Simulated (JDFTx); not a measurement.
## HgTe: band-structure run

- system: HgTe (F-43m, 2 atoms in the cell)
- method: Kohn-Sham DFT of a periodic cell, r2SCAN, SG15-PBE-1.2, no spin polarisation (JDFTx 1.7.0 (patched build))

The structure derives from an entry of the Crystallography Open Database.

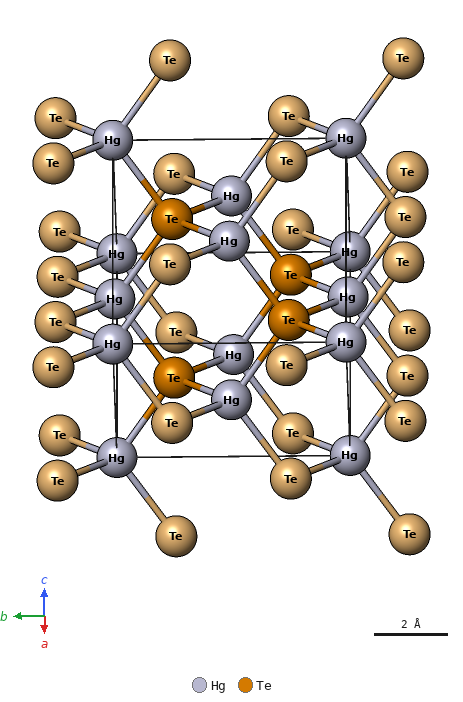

*The structure (ball-and-stick view of the cell 4 times as large as that of the calculation, set on its symmetry axes, seen at an oblique angle; neighbours outside the cell are drawn fainter). An atom can appear more than once, as a periodic image.*

Input
```
lattice \
    0.0000000000     3.2145000000     3.2145000000 \
    3.2145000000     0.0000000000     3.2145000000 \
    3.2145000000     3.2145000000     0.0000000000
latt-scale 1.889726124626 1.889726124626 1.889726124626
coords-type Lattice
ion Hg     0.0000000000     0.0000000000     0.0000000000 1
ion Te     0.7500000000     0.7500000000     0.7500000000 1

ion-species pseudo/Hg.upf
ion-species pseudo/Te.upf
elec-cutoff 40 320
elec-ex-corr mgga-x-r2scan mgga-c-r2scan
elec-smearing Fermi 0.0018374661
elec-n-bands 25
electronic-minimize nIterations 30 energyDiffThreshold 1e-06
davidson-band-ratio 1.3
forces-output-coords Cartesian
include path.kpoints
symmetries none
fix-electron-density run.$VAR

dump-name bands.$VAR
dump End Ecomponents EigStats BandEigs Kpoints Forces
```

File path.kpoints
```
kpoint +0.0000000000 +0.0000000000 +0.0000000000 0.020000000000
kpoint +0.0714285714 +0.0000000000 +0.0714285714 0.020000000000
kpoint +0.1428571429 +0.0000000000 +0.1428571429 0.020000000000
kpoint +0.2142857143 +0.0000000000 +0.2142857143 0.020000000000
kpoint +0.2857142857 +0.0000000000 +0.2857142857 0.020000000000
kpoint +0.3571428571 +0.0000000000 +0.3571428571 0.020000000000
kpoint +0.4285714286 +0.0000000000 +0.4285714286 0.020000000000
kpoint +0.5000000000 +0.0000000000 +0.5000000000 0.020000000000
kpoint +0.5000000000 +0.0833333333 +0.5833333333 0.020000000000
kpoint +0.5000000000 +0.1666666667 +0.6666666667 0.020000000000
kpoint +0.5000000000 +0.2500000000 +0.7500000000 0.020000000000
kpoint +0.4375000000 +0.3125000000 +0.7500000000 0.020000000000
kpoint +0.3750000000 +0.3750000000 +0.7500000000 0.020000000000
kpoint +0.3281250000 +0.3281250000 +0.6562500000 0.020000000000
kpoint +0.2812500000 +0.2812500000 +0.5625000000 0.020000000000
kpoint +0.2343750000 +0.2343750000 +0.4687500000 0.020000000000
kpoint +0.1875000000 +0.1875000000 +0.3750000000 0.020000000000
kpoint +0.1406250000 +0.1406250000 +0.2812500000 0.020000000000
kpoint +0.0937500000 +0.0937500000 +0.1875000000 0.020000000000
kpoint +0.0468750000 +0.0468750000 +0.0937500000 0.020000000000
kpoint +0.0000000000 +0.0000000000 +0.0000000000 0.020000000000
kpoint +0.0833333333 +0.0833333333 +0.0833333333 0.020000000000
kpoint +0.1666666667 +0.1666666667 +0.1666666667 0.020000000000
kpoint +0.2500000000 +0.2500000000 +0.2500000000 0.020000000000
kpoint +0.3333333333 +0.3333333333 +0.3333333333 0.020000000000
kpoint +0.4166666667 +0.4166666667 +0.4166666667 0.020000000000
kpoint +0.5000000000 +0.5000000000 +0.5000000000 0.020000000000
kpoint +0.5250000000 +0.4500000000 +0.5250000000 0.020000000000
kpoint +0.5500000000 +0.4000000000 +0.5500000000 0.020000000000
kpoint +0.5750000000 +0.3500000000 +0.5750000000 0.020000000000
kpoint +0.6000000000 +0.3000000000 +0.6000000000 0.020000000000
kpoint +0.6250000000 +0.2500000000 +0.6250000000 0.020000000000
kpoint +0.5625000000 +0.2500000000 +0.6875000000 0.020000000000
kpoint +0.5000000000 +0.2500000000 +0.7500000000 0.020000000000
kpoint +0.5000000000 +0.2916666667 +0.7083333333 0.020000000000
kpoint +0.5000000000 +0.3333333333 +0.6666666667 0.020000000000
kpoint +0.5000000000 +0.3750000000 +0.6250000000 0.020000000000
kpoint +0.5000000000 +0.4166666667 +0.5833333333 0.020000000000
kpoint +0.5000000000 +0.4583333333 +0.5416666667 0.020000000000
kpoint +0.5000000000 +0.5000000000 +0.5000000000 0.020000000000
kpoint +0.4791666667 +0.4791666667 +0.5416666667 0.020000000000
kpoint +0.4583333333 +0.4583333333 +0.5833333333 0.020000000000
kpoint +0.4375000000 +0.4375000000 +0.6250000000 0.020000000000
kpoint +0.4166666667 +0.4166666667 +0.6666666667 0.020000000000
kpoint +0.3958333333 +0.3958333333 +0.7083333333 0.020000000000
kpoint +0.3750000000 +0.3750000000 +0.7500000000 0.020000000000
kpoint +0.6250000000 +0.2500000000 +0.6250000000 0.020000000000
kpoint +0.5833333333 +0.1666666667 +0.5833333333 0.020000000000
kpoint +0.5416666667 +0.0833333333 +0.5416666667 0.020000000000
kpoint +0.5000000000 +0.0000000000 +0.5000000000 0.020000000000
```

Launched with:
```bash
jdftx -c 1 -i bands.in -o bands.out
```

The program's output
```
*************** JDFTx 1.7.0 (patched build) ***************

Input parsed successfully to the following command list (including defaults):
[... the input with its defaults ...]

---------- Initializing the Grid ----------
R =
[            0      6.07452      6.07452  ]
[      6.07452            0      6.07452  ]
[      6.07452      6.07452            0  ]
unit cell volume = 448.298
G =
[  -0.517175   0.517175   0.517175  ]
[   0.517175  -0.517175   0.517175  ]
[   0.517175   0.517175  -0.517175  ]
Minimum fftbox size, Smin = [  72  72  72  ]
Chosen fftbox size, S = [  72  72  72  ]

---------- Initializing tighter grid for wavefunction operations ----------
R =
[            0      6.07452      6.07452  ]
[      6.07452            0      6.07452  ]
[      6.07452      6.07452            0  ]
unit cell volume = 448.298
G =
[  -0.517175   0.517175   0.517175  ]
[   0.517175  -0.517175   0.517175  ]
[   0.517175   0.517175  -0.517175  ]
Minimum fftbox size, Smin = [  52  52  52  ]
Chosen fftbox size, S = [  54  54  54  ]

---------- Exchange Correlation functional ----------
Initialized LibXC exchange functional 'Re-regularized SCAN exchange by Furness et al'
Initialized LibXC correlation functional 'Re-regularized SCAN correlation by Furness et al'

---------- Setting up pseudopotentials ----------
Width of ionic core gaussian charges (only for fluid interactions / plotting) set to 0

Reading pseudopotential file 'pseudo/Hg.upf':
  'Hg' pseudopotential, 'PBE' functional
  Generated using ONCVPSP code by D. R. Hamann
  20 valence electrons, 0 orbitals, 8 projectors, 602 radial grid points, with lMax = 3
  Core radius for overlap checks: 2.90 bohrs.

Reading pseudopotential file 'pseudo/Te.upf':
  'Te' pseudopotential, 'PBE' functional
  Generated using ONCVPSP code by D. R. Hamann
  16 valence electrons, 0 orbitals, 6 projectors, 602 radial grid points, with lMax = 2
  Core radius for overlap checks: 2.40 bohrs.

Initialized 2 species with 2 total atoms.

Folded 50 k-points by 1x1x1 to 50 k-points.

---------- Setting up k-points, bands, fillings ----------
No reducable k-points.
Computing the number of bands and number of electrons
Calculating initial fillings.
nElectrons:  36.000000   nBands: 25   nStates: 50

----- Setting up reduced wavefunction bases (one per k-point) -----
average nbasis = 5422.740 , ideal nbasis = 5416.901

---------- Setting up ewald sum ----------
Optimum gaussian width for ewald sums = 2.758944 bohr.
Real space sum over 1331 unit cells with max indices [  5  5  5  ]
Reciprocal space sum over 2197 terms with max indices [  6  6  6  ]

---------- Allocating electronic variables ----------
Reading n from file 'run.n' ... done
Reading tau from file 'run.tau' ... done
Initializing wave functions:  (No orbitals for LCAO)  bandwidth-limited random numbers

----------- Band structure minimization -------------
Minimization will be done independently for each quantum number.

---- Minimization of quantum number:     0  [ +0.0000000 +0.0000000 +0.0000000 ]  0.040000000 ----
BandDavidson: Iter:   0  Eband: +0.657121525353967
BandDavidson: Iter:   1  Eband: +0.098320289164527  dEband: -5.588012e-01
BandDavidson: Iter:   2  Eband: -0.251034639233543  dEband: -3.493549e-01
BandDavidson: Iter:   3  Eband: -0.367609405441224  dEband: -1.165748e-01
[... 755 lines of inner loops ...]
BandDavidson: Iter:  11  Eband: -0.392797522863583  dEband: -1.089581e-06
BandDavidson: Iter:  12  Eband: -0.392797905087721  dEband: -3.822241e-07
BandDavidson: Converged (dEband<1.000000e-06)
	FillingsUpdate:  mu: +0.338872983  nElectrons: 36.000000
WARNING: these k-points are no uniform mesh, so that mu and the fillings of partly filled bands are only those of these points: take mu from the calculation that made the density or potential.

Dumping 'bands.eigStats' ...
	eMin: -4.004498 at state 7 ( [ +0.500000 +0.000000 +0.500000 ] spin 0 )
	HOMO: +0.337085 at state 20 ( [ +0.000000 +0.000000 +0.000000 ] spin 0 )
	mu  : +0.338873
	LUMO: +0.355655 at state 19 ( [ +0.046875 +0.046875 +0.093750 ] spin 0 )
	eMax: +0.812535 at state 6 ( [ +0.428571 +0.000000 +0.428571 ] spin 0 )
	HOMO-LUMO gap: +0.018571
	Optical gap  : +0.019850 at state 19 ( [ +0.046875 +0.046875 +0.093750 ] spin 0 )
Done!
```

Key numbers

| quantity | value |
| --- | --- |
| outcome | converged |
| space group (tolerance 0.01 Å) | F-43m (216) |
| electrons treated | 36 |
| Fermi energy | 9.207 eV |
| gap on the band path | 0.00 eV |
| hardware | 1 thread of Arm Neoverse V2, 24 GiB of memory available, shared host |
| wall time | 5.3 min |
| peak memory | 0.2 GiB |

The settings depart from the standard set-up of this series, which can bear on the numbers. Points of doubt noted for this run: coarse mesh; metagga forces on grid. Spin–orbit coupling is left out, which matters for Hg.
